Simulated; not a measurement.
# Band-structure calculation of Al3GaN4 (part 2 of 2)

The same run, continued: Al3GaN4 (Pm, 8 atoms in the cell); DFT, r2SCAN, plane waves, PAW, no spin polarisation; cutoff 500 eV, 6×8×6 k-mesh, fixed occupations. The structure derives from a Materials Project entry. The geometry comes from this level: r2SCAN.

Geometry of the input (Å; fractional positions):
```
5.0382  0.0000  0.0000
0.0000  3.1250  0.0000
-0.0034  0.0000  5.4104
Al 0.5002  0.5000  0.1673
Al 0.0007  0.5000  0.8349
Al 0.0010  0.0000  0.3316
Ga 0.4995  0.0000  0.6662
N  0.1107  0.0000  0.6663
N  0.1227  0.5000  0.1671
N  0.6254  0.5000  0.8407
N  0.6234  0.0000  0.3259
```

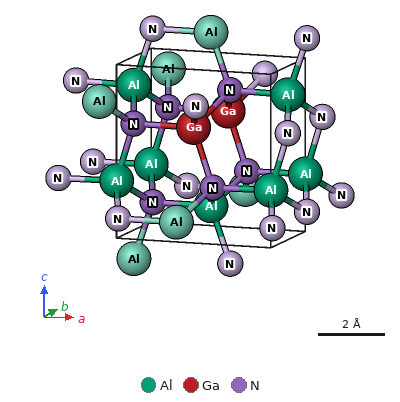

*The input geometry (ball-and-stick view of the cell of the calculation, seen slightly off an axis; neighbours outside the cell are drawn fainter). An atom can appear more than once, as a periodic image.*

## File bands.tsv, continued
```
3.214852	-15.181888	-14.922275	-14.695523	-14.540189	-13.252232	-13.152361	-13.064478	-12.911910	-12.809682	-4.782650	-4.144709	-3.944711	-3.864903	-1.870848	-1.773093	-1.697610	-1.451717	-1.241852	-1.188663	-1.167191	-0.724548	6.594263	6.873172	7.095797	7.225423	8.969556	10.021102
4.220172	-14.849522	-14.390903	-14.215221	-13.764711	-13.179210	-13.101240	-12.749637	-12.606478	-12.065665	-6.468143	-5.757777	-5.701863	-5.551851	-1.669318	-1.661953	-1.648724	-1.612755	-1.561937	-1.469721	-1.425442	-1.188287	5.409346	5.831552	5.876333	5.915514	8.600511	9.848702
4.800826	-14.847563	-14.427015	-14.227482	-13.789840	-13.171049	-13.110602	-12.758606	-12.587522	-12.113907	-5.808995	-5.049993	-5.002244	-4.947223	-3.190471	-3.099637	-3.040061	-2.987109	-1.221964	-1.203365	-1.181906	-0.882099	6.861925	7.235571	7.261618	7.289525	9.095828	9.580176
5.806146	-15.504864	-15.233198	-14.614996	-14.014085	-13.251648	-13.158888	-13.064330	-12.840567	-12.411421	-6.137729	-5.650295	-3.721822	-3.221593	-1.642155	-1.637854	-1.563639	-1.323956	-0.690157	-0.689347	-0.319549	-0.258942	5.548053	5.930500	6.395998	6.853329	9.415940	9.998546
6.430496	-16.154194	-14.708601	-14.668847	-13.839501	-13.250504	-13.147044	-13.063223	-12.561430	-12.288242	-6.369035	-5.707179	-4.425301	-3.577987	-2.285086	-1.883512	-0.968312	-0.915652	-0.771035	-0.092979	-0.019090	-0.001551	4.159634	6.249985	6.613659	6.846027	8.474757	10.870240
```

## File rho_z.tsv
```
# z_ang	rho[e/angstrom^3]
# format = dft-planar-average/11
# lattice	5.038168499	0.000000000	0.000003434
# lattice	0.000000000	3.124968478	0.000000000
# lattice	-0.003352640	0.000000000	5.410436630
# sites	8
# site	13	2.519780052	1.562484239	0.904985658
# site	13	0.000578088	1.562484239	4.517244438
# site	13	0.003950422	0.000000000	1.794275490
# site	31	2.514267676	0.000000000	3.604458819
# site	7	0.555477359	0.000000000	3.605061266
# site	7	0.617457011	1.562484239	0.904231413
# site	7	3.148072313	1.562484239	4.548440917
# site	7	3.139796761	0.000000000	1.763062459
0.000000	2.006004e-1
0.135261	2.066755e-1
0.270522	2.311110e-1
0.405783	2.759386e-1
0.541044	3.374653e-1
0.676305	4.014451e-1
0.811566	4.551723e-1
0.946827	4.959314e-1
1.082088	5.224663e-1
1.217348	5.340996e-1
1.352609	5.370602e-1
1.487870	5.351942e-1
1.623131	5.220627e-1
1.758392	4.908989e-1
1.893653	4.426124e-1
2.028914	3.807859e-1
2.164175	3.127453e-1
2.299436	2.531932e-1
2.434697	2.140097e-1
2.569958	1.967820e-1
2.705219	2.008811e-1
2.840480	2.294470e-1
2.975741	2.926295e-1
3.111002	4.191612e-1
3.246263	6.629013e-1
3.381524	1.044252e0
3.516784	1.415310e0
3.652045	1.501383e0
3.787306	1.247815e0
3.922567	9.033885e-1
4.057828	6.764653e-1
4.193089	5.765731e-1
4.328350	5.334884e-1
4.463611	4.992685e-1
4.598872	4.602797e-1
4.734133	4.127700e-1
4.869394	3.539209e-1
5.004655	2.918871e-1
5.139916	2.421776e-1
5.275177	2.121004e-1
```

## File v_z.tsv
```
# z_ang	v_es[eV]	v_tot[eV]
# format = dft-planar-average/11
# xc	r2scan
# density_cutoff_ev	2000
# datasets	Al=:simpson_from_first_knot:soft:shift=0	Ga=:simpson_from_first_knot:soft:shift=0	N=:simpson_from_first_knot:soft:shift=0
# lattice	5.038168499	0.000000000	0.000003434
# lattice	0.000000000	3.124968478	0.000000000
# lattice	-0.003352640	0.000000000	5.410436630
# sites	8
# site	13	2.519780052	1.562484239	0.904985658
# site	13	0.000578088	1.562484239	4.517244438
# site	13	0.003950422	0.000000000	1.794275490
# site	31	2.514267676	0.000000000	3.604458819
# site	7	0.555477359	0.000000000	3.605061266
# site	7	0.617457011	1.562484239	0.904231413
# site	7	3.148072313	1.562484239	4.548440917
# site	7	3.139796761	0.000000000	1.763062459
0.000000	8.637393e0	-3.545337e-1
0.135261	8.376005e0	-7.060926e-1
0.270522	7.482486e0	-1.868742e0
0.405783	6.153614e0	-3.616932e0
0.541044	4.714232e0	-5.728069e0
0.676305	3.389828e0	-7.788679e0
0.811566	2.313328e0	-9.484634e0
0.946827	1.540651e0	-1.081154e1
1.082088	9.990665e-1	-1.178756e1
1.217348	5.975324e-1	-1.250383e1
1.352609	4.367728e-1	-1.274400e1
1.487870	5.753786e-1	-1.247558e1
1.623131	9.586592e-1	-1.175571e1
1.758392	1.535704e0	-1.072951e1
1.893653	2.408826e0	-9.283483e0
2.028914	3.570653e0	-7.467431e0
2.164175	4.938692e0	-5.309900e0
2.299436	6.366710e0	-3.189743e0
2.434697	7.629719e0	-1.512251e0
2.569958	8.458543e0	-4.310466e-1
2.705219	8.696735e0	-2.573649e-1
2.840480	8.298085e0	-9.834719e-1
2.975741	7.241736e0	-2.564714e0
3.111002	5.714731e0	-4.724061e0
3.246263	4.031846e0	-7.127368e0
3.381524	2.492418e0	-9.313223e0
3.516784	1.319606e0	-1.102344e1
3.652045	5.888319e-1	-1.222302e1
3.787306	3.218480e-1	-1.283436e1
3.922567	3.710509e-1	-1.304549e1
4.057828	5.873309e-1	-1.284638e1
4.193089	9.099474e-1	-1.239662e1
4.328350	1.248233e0	-1.171777e1
4.463611	1.641119e0	-1.077021e1
4.598872	2.253135e0	-9.566499e0
4.734133	3.154299e0	-8.040415e0
4.869394	4.370306e0	-6.135668e0
5.004655	5.794863e0	-4.056858e0
5.139916	7.203082e0	-2.217928e0
5.275177	8.254243e0	-8.554431e-1
```

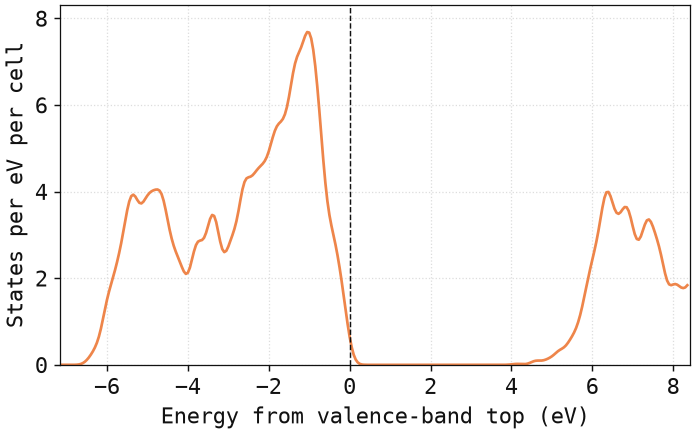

*Density of states (the curve is built from the levels of the k mesh with Gaussians 0.3 eV wide, which also blur the band edges), with energies from the valence-band top.*

There is a gap of 4.15 eV on the k-point mesh. Small ripples come from the finite k-point mesh.

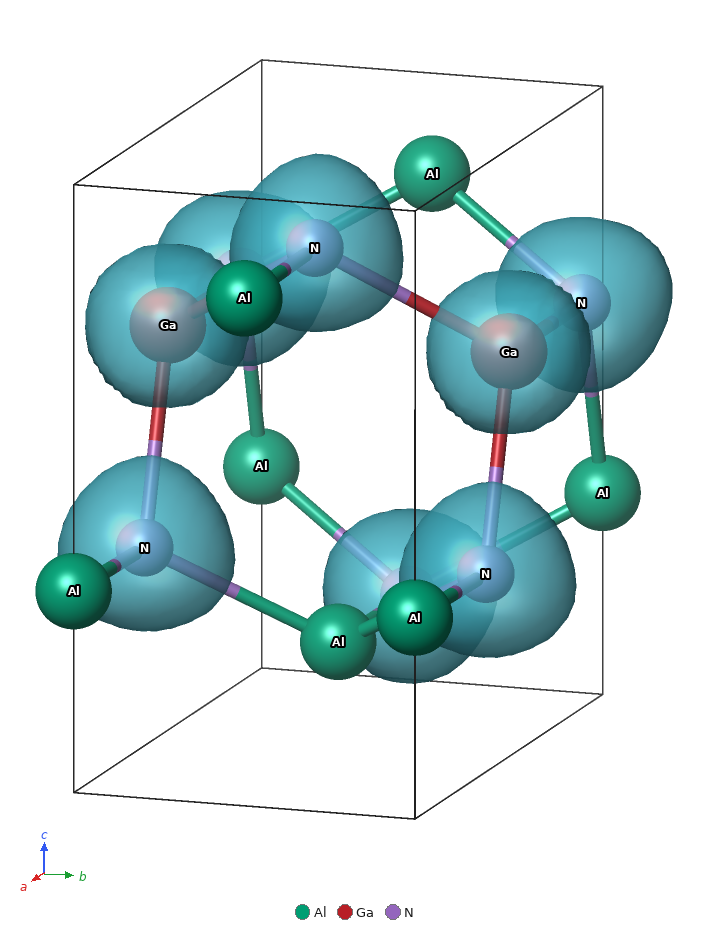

*Isosurface of the valence charge density (pseudo) at 1 e/Å³ (cyan), seen slightly off an axis. Sticks mark near contacts. The outline is the cell set on symmetry axes.*

At this value the density breaks into separate islands; it holds about 55 % of the electrons treated as valence (semicore included). It is pinched off along the Al–N (1.88 Å) and Ga–N (1.93 Å) contacts. On the grid the lowest density along these lines, outside the cores, is 0.59 e/Å³ (Al–N, 1.88 Å) and 0.74 e/Å³ (Ga–N, 1.93 Å). The plotted fields are those of the smooth pseudo-waves, so they aren't physical inside the PAW spheres.

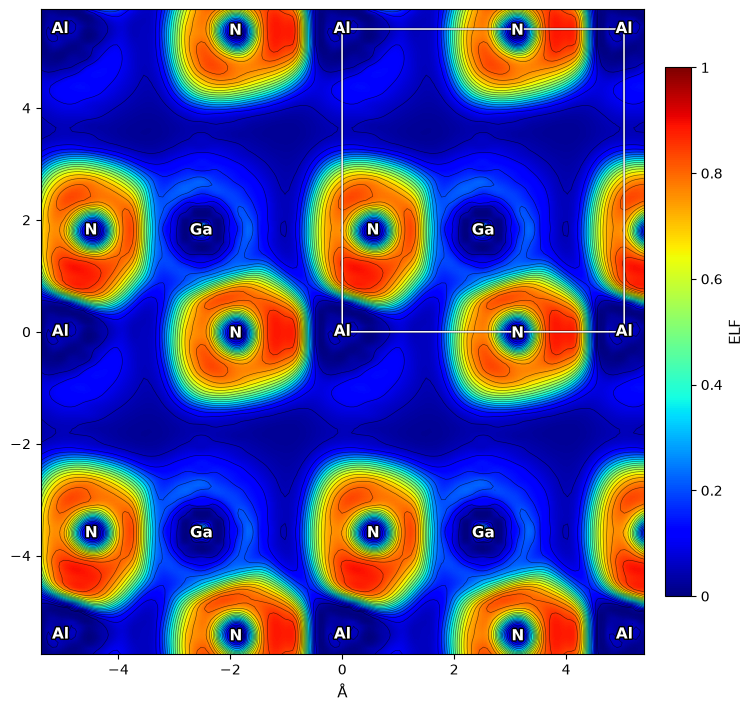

*Electron localisation function on the (010) plane of the conventional cell.*

Al–N (1.89 Å): the ELF is about 0.90 at the midpoint. Ga–N (1.96 Å): the ELF is about 0.45 at the midpoint.

## Key numbers

| quantity | value |
| --- | --- |
| outcome | converged |
| space group (tolerance 0.01 Å) | Pm (6) |
| electrons treated | 42 |
| free energy | −6961.8104 eV |
| Fermi energy | 7.564 eV |
| gap on the k-point mesh | 4.15 eV |
| pressure | 0.00 GPa |
| largest force (length of the vector) | 0.001 eV/Å |
| wall time | 20 s (CPU time 78 s) |
| peak memory | 0.71 GiB |

Hardware used: 4 threads of Intel Xeon Platinum 8175M (Skylake/Cascade Lake). The host was shared with other jobs. The program was a development build.
